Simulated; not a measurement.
**Run report: CaF₂, single-point calculation (part 2 of 2)**

The same run, continued: CaF₂ (slab, 24 atoms in the cell); DFT PBE+D3(BJ), scalar-relativistic, plane waves, PAW, no spin polarisation; cutoff 420 eV, 2×3×1 k-mesh, Gaussian smearing of 0.05 eV. The structure derives from an entry of the Crystallography Open Database. It belongs to a series of runs on one base structure; here: the slab at its places in the relaxed adsorbed structure.

**Output, continued**
```
  k-point 2: bands = ["-40.6696", "-40.6681", "-40.5036", "-40.1347", "-39.9359", "-39.7959", "-39.7146", "-39.6531", "-24.1307", "-24.0827", "-23.8735", "-23.8266", "-23.7421", "-23.7100", "-23.5844", "-23.3482", "-23.3294", "-23.2318", "-23.2193", "-23.1698", "-23.0692", "-22.7270", "-22.7178", "-22.3431", "-21.6809", "-21.6782", "-21.5106", "-21.4167", "-21.4069", "-21.3000", "-21.2888", "-21.2871", "-21.2028", "-21.1641", "-20.9927", "-20.9255", "-20.8007", "-20.7325", "-20.7030", "-20.6794", "-20.6339", "-20.5669", "-20.4444", "-20.4333", "-20.4233", "-20.3710", "-20.3561", "-20.3518", "-6.1624", "-6.1235", "-5.9049", "-5.8852", "-5.8498", "-5.8327", "-5.7270", "-5.7116", "-5.6092", "-5.5614", "-5.5405", "-5.4888", "-5.4650", "-5.2007", "-5.1691", "-5.1574", "-5.1016", "-5.0461", "-4.9878", "-4.9696", "-4.9208", "-4.8817", "-4.8346", "-4.8097", "-4.5765", "-4.4939", "-4.4538", "-4.4108", "-4.3467", "-4.3084", "-4.2714", "-4.2215", "-4.1416", "-4.0984", "-4.0903", "-4.0889", "-4.0401", "-4.0304", "-3.9089", "-3.9062", "-3.8910", "-3.8427", "-3.8304", "-3.5959", "-3.5740", "-3.2546", "-3.2432", "-2.9712", "2.3674", "2.3699", "2.8164", "3.0045", "3.6264", "3.6286", "4.2508", "4.2818", "4.3003", "4.3884", "4.3927", "4.4086", "4.4446", "4.4719", "4.6204", "4.7176", "4.8080", "4.8257", "4.8323", "4.8580", "4.9828", "5.0501", "5.1381", "5.3509"]
  k-point 3: bands = ["-40.6695", "-40.6681", "-40.5035", "-40.1343", "-39.9360", "-39.7956", "-39.7149", "-39.6533", "-24.0640", "-24.0167", "-23.9250", "-23.8828", "-23.6543", "-23.6275", "-23.5385", "-23.4404", "-23.4331", "-23.1865", "-23.1634", "-23.1381", "-23.1276", "-22.8647", "-22.8535", "-22.4058", "-21.6566", "-21.6538", "-21.4768", "-21.4266", "-21.4234", "-21.3102", "-21.2369", "-21.2356", "-21.1864", "-21.0820", "-20.9904", "-20.8712", "-20.7888", "-20.7308", "-20.6817", "-20.6551", "-20.6037", "-20.5719", "-20.4750", "-20.4632", "-20.4384", "-20.4201", "-20.3912", "-20.3812", "-5.8319", "-5.8208", "-5.7948", "-5.7761", "-5.7528", "-5.7369", "-5.6180", "-5.6023", "-5.5627", "-5.5520", "-5.3288", "-5.3141", "-5.2252", "-5.1630", "-5.0900", "-5.0728", "-5.0672", "-5.0018", "-4.9395", "-4.8851", "-4.8455", "-4.8326", "-4.7989", "-4.7367", "-4.7224", "-4.6828", "-4.5303", "-4.5005", "-4.4709", "-4.4206", "-4.3682", "-4.3581", "-4.2883", "-4.1742", "-4.1644", "-4.1117", "-4.0590", "-4.0484", "-4.0178", "-4.0111", "-3.9998", "-3.9388", "-3.9273", "-3.7911", "-3.6925", "-3.6776", "-3.6343", "-3.3548", "2.7785", "2.7803", "3.2342", "3.4334", "4.0490", "4.0525", "4.2015", "4.2033", "4.3038", "4.4902", "4.5126", "4.5477", "4.5961", "4.7161", "4.7663", "4.7859", "4.8542", "4.8781", "5.0570", "5.1959", "5.2130", "5.2324", "5.2569", "5.3363"]
```

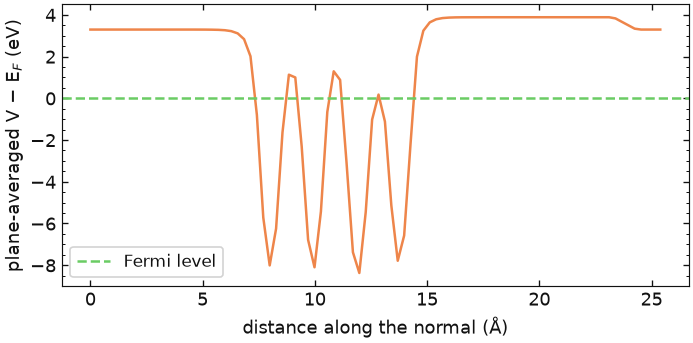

*Plane average of the electrostatic potential energy of an electron across the cell, from the Fermi level.*

The vacuum level lies 3.89 eV above the Fermi level on the upper side and 3.29 eV on the lower.

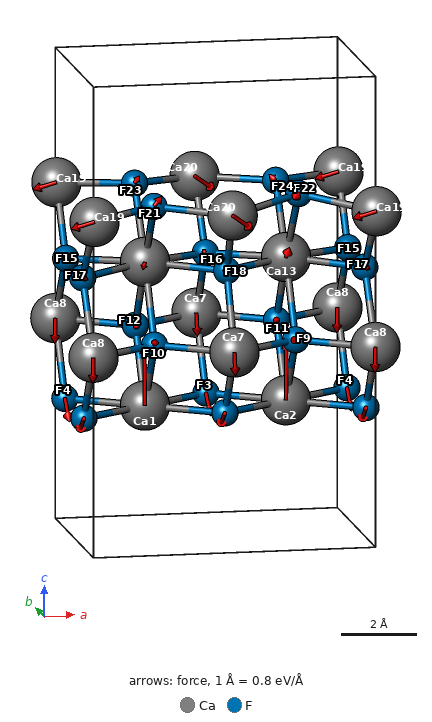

*Forces on the atoms as red arrows (ball-and-stick view of the cell of the calculation, with the vacuum cut short, seen slightly off an axis; atoms are numbered from 1 in the order of the input); the smallest are left out.*

The largest act on Ca1, Ca2 (1.34 eV/Å); F4 (0.70 eV/Å); F6 (0.69 eV/Å); Ca20 (0.68 eV/Å), among others. The geometry is not a stationary point of this energy.

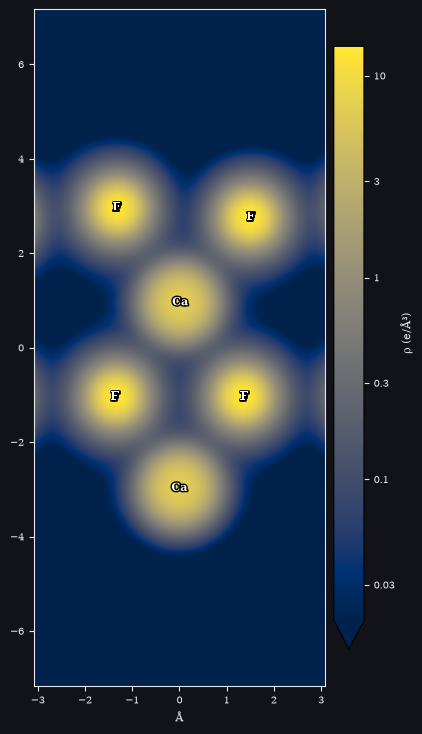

*Valence electron density on the (100) plane of the calculation cell, a cut from vacuum to vacuum.*

Ca–F (2.37 Å): the density is about 0.22 e/Å³ at the midpoint. Ca–F (2.43 Å): the density is about 0.19 e/Å³ at the midpoint. Ca–F (2.43 Å): ρ at the midpoint is about 0.19 e/Å³. The density dies away to nearly zero in the vacuum. The fields are those of the smooth PAW valence density.

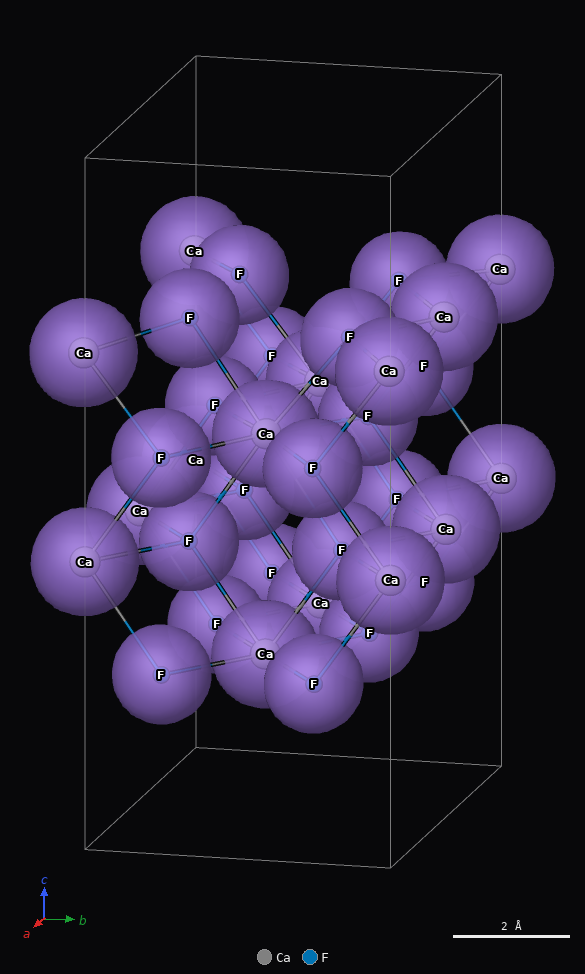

*Isosurface of the valence charge density (pseudo) at 0.5 e/Å³ (purple), seen slightly off an axis. Sticks mark near contacts.*

At this value the density breaks into separate islands; it holds about 80 % of the electrons treated as valence (semicore included). It is pinched off along the Ca–F (2.27 Å), Ca–F (2.32 Å), Ca–F (2.36 Å) and Ca–F (2.41 Å) contacts. On the grid the lowest density along these lines, outside the cores, is 0.28 e/Å³ (Ca–F, 2.27 Å), 0.25 e/Å³ (Ca–F, 2.32 Å), 0.22 e/Å³ (Ca–F, 2.36 Å) and 0.2 e/Å³ (Ca–F, 2.41 Å).

The run was set up as follows.

**Input**
```yaml
crystal:
  lattice:
    - [7.7347822766, 0.0, 0.0]
    - [0.0, 5.4693169988, 0.0]
    - [0.0, 0.0, 25.6721867075]
  atoms:
    - { symbol: Ca, position: [0.25, 0.5, 0.3116212924] }
    - { symbol: Ca, position: [0.75, 0.5, 0.3116212924] }
    - { symbol: F, position: [0.5, 0.75, 0.3116212924] }
    - { symbol: F, position: [0.0, 0.75, 0.3116212924] }
    - { symbol: F, position: [0.5, 0.25, 0.3116212924] }
    - { symbol: F, position: [0.0, 0.25, 0.3116212924] }
    - { symbol: Ca, position: [0.5, 0.0, 0.3869438814] }
    - { symbol: Ca, position: [0.0, 0.0, 0.3869438814] }
    - { symbol: F, position: [0.75, 0.25, 0.3869438814] }
    - { symbol: F, position: [0.25, 0.25, 0.3869438814] }
    - { symbol: F, position: [0.75, 0.75, 0.3869438814] }
    - { symbol: F, position: [0.25, 0.75, 0.3869438814] }
    - { symbol: Ca, position: [0.7505821493, 0.503020769, 0.4647804053] }
    - { symbol: Ca, position: [0.2498819111, 0.4960722455, 0.4656669115] }
    - { symbol: F, position: [0.0023883433, 0.746234269, 0.4616275158] }
    - { symbol: F, position: [0.4971344688, 0.7445958341, 0.4620151525] }
    - { symbol: F, position: [-0.0045920356, 0.2481014057, 0.4620646354] }
    - { symbol: F, position: [0.5058694814, 0.2460489546, 0.4639032472] }
    - { symbol: Ca, position: [0.0034508955, -0.003231214, 0.5324481208] }
    - { symbol: Ca, position: [0.4924146233, -0.0090234895, 0.5338800987] }
    - { symbol: F, position: [0.2458540028, 0.2324406856, 0.5362667056] }
    - { symbol: F, position: [0.7620088483, 0.257122794, 0.5430615725] }
    - { symbol: F, position: [0.2475334686, 0.7550054985, 0.538872486] }
    - { symbol: F, position: [0.7506363397, 0.7759305882, 0.5353294475] }
basis:
  ecutwfc: 420
kpoints:
  mp_grid: { grid: [2, 3, 1] }
hamiltonian:
  xc: pbe
  dispersion: d3bj
scf:
  occupations: { method: gaussian, width: 0.05 }
output:
  forces: true
  eigenvalues: true
  write_density: true
  volumetric_format: npy
efield:
  axis: 3
  dipole_correction: true
  ramp_width: 0.04
```

Command:
```bash
dft run input.yaml --threads 4 --pin off --max-ram 10240MiB --backend cpu --events-out ev --progress --plain --runs-dir out
```

**Results in brief**

| quantity | value |
| --- | --- |
| outcome | converged |
| electrons treated | 192 |
| free energy | −27517.5969 eV |
| vacuum level above the Fermi level, top face | 3.89 eV |
| vacuum level above the Fermi level, bottom face | 3.29 eV |
| Fermi energy | −0.591 eV |
| gap on the k-point mesh | 4.76 eV |
| vacuum level above the Fermi level (upper face) | 3.89 eV |
| largest force (length of the vector) | 1.341 eV/Å |
| hardware | 4 threads of Intel Xeon (Granite Rapids), 176 GiB of memory available, shared host |
| wall time | 17 s (CPU time 50 s) |
| peak memory | 2.1 GiB |
